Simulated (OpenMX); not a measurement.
## A series of single points on P

System: P (2 atoms in the cell).
Method: Kohn-Sham DFT of a periodic cell, PBE, OpenMX 2013 PBE set, no spin polarisation (OpenMX 3.8.5).

The 7 runs differ only in the geometry, by an even scaling of the cell at fixed fractional positions. The structure derives from a Materials Project entry.

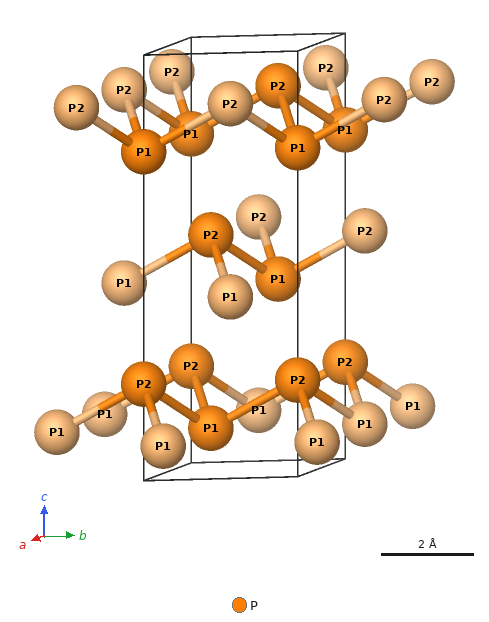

Figure 1. The structure of run 4 (ball-and-stick view of the cell 3 times as large as that of the calculation, set on its symmetry axes, seen slightly off an axis; neighbours outside the cell are drawn fainter; atoms are numbered from 1 in the order of the input).

## Input of run 4
```
System.CurrrentDirectory             ./
System.Name                          P
DATA.PATH                            ./DFT_DATA13
level.of.stdout                      1
level.of.fileout                     0
Species.Number                       1
<Definition.of.Atomic.Species
  P   P7.0-s2p2d1f1          P_PBE13
Definition.of.Atomic.Species>

Atoms.Number                         2
Atoms.SpeciesAndCoordinates.Unit     FRAC
<Atoms.SpeciesAndCoordinates
    1  P     0.7729197500    0.7729197500    0.7729197500   2.500  2.500
    2  P     0.2270802500    0.2270802500    0.2270802500   2.500  2.500
Atoms.SpeciesAndCoordinates>

Atoms.UnitVectors.Unit               Ang
<Atoms.UnitVectors
     1.7257251780    0.9963478961    3.1296800121
    -1.7257251780    0.9963478961    3.1296800121
     0.0000000000   -1.9926957921    3.1296800121
Atoms.UnitVectors>

scf.XcType                           GGA-PBE
scf.SpinPolarization                 off
scf.ElectronicTemperature            580.226
scf.energycutoff                     300.0
scf.maxIter                          100
scf.EigenvalueSolver                 band
scf.Kgrid                            9 9 9
scf.Mixing.Type                      rmm-diisk
scf.Init.Mixing.Weight               0.05
scf.Min.Mixing.Weight                0.001
scf.Max.Mixing.Weight                0.3
scf.Mixing.History                   25
scf.Mixing.StartPulay                8
scf.criterion                        1.0e-8
scf.stress.tensor                    on
MD.Type                              nomd
```

Command:
```bash
openmx P.dat -nt 1 > P.std
```

Lattice vectors (Å) and fractional positions of run 4:
```
   1.725725    0.996348    3.129680
  -1.725725    0.996348    3.129680
   0.000000   -1.992696    3.129680
P   0.772920  0.772920  0.772920
P   0.227080  0.227080  0.227080
```

Run 6 has the same physical settings and fractional positions; its lattice vectors (Å) are:
```
   1.748435    1.009459    3.170865
  -1.748435    1.009459    3.170865
   0.000000   -2.018918    3.170865
```

## Results, with one run withheld

```tsv
run	volume per atom (Å³)	free energy per atom, from the lowest run given (meV)
1	15.175	40.60
2	15.498	24.28
3	15.821	12.48
4	16.144	4.54
5	16.467	0.00
6	16.789	?
7	17.112	0.95
```

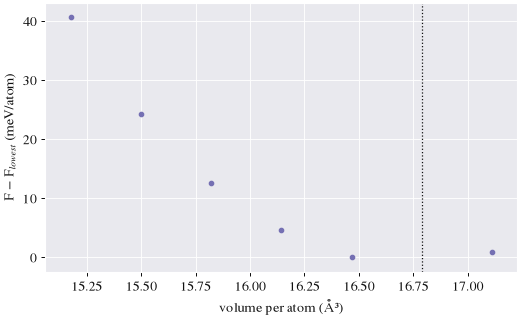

Figure 2. Free energy per atom of the runs given; the dotted line marks run 6.

Fit the runs given and predict run 6.

A cubic polynomial in V^(−2/3) (the Birch–Murnaghan form), fitted to the 6 runs given, misses them by at most 0.08 meV per atom. With x = V^(−2/3) − 0.15739 Å⁻², it reads F = 7.1916 + 3587.1 x + 3.8776e+05 x² − 6.7006e+05 x³ (meV per atom). At run 6 it gives −1.00 meV per atom, and the run itself gives −1.15. The fit has its minimum at 16.739 Å³ per atom, where V d²F/dV² gives 78.9 GPa. Cell shape and fractional positions are held, so this is the stiffness under even scaling; the relaxed bulk modulus wasn't computed.

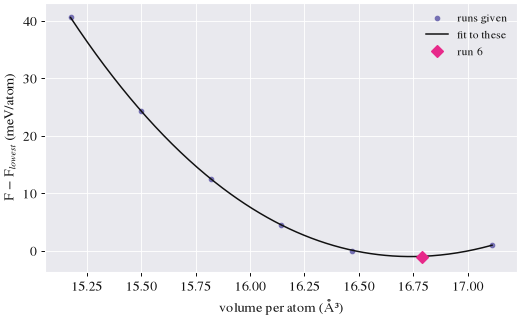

Figure 3. The fit and the withheld run.

## Some lines of the output (run 6)
```
[...]
  Cell_Volume =    226.601967690729 (Bohr^3)
        Total energy (Hartree) at MD = 1
   kloop=0
   kloop=1
   kloop=364
```

Notes: With a small basis of atomic orbitals these values can differ much from converged plane-wave results.

Time and hardware: 7 timed runs behind this (PBE single point; inputs of 2 atoms) needed 2.3 to 3.3 min of wall time each (median 2.6 min), on one thread of Intel Xeon 6975P-C (Granite Rapids). The hosts were shared, so the times are rough.
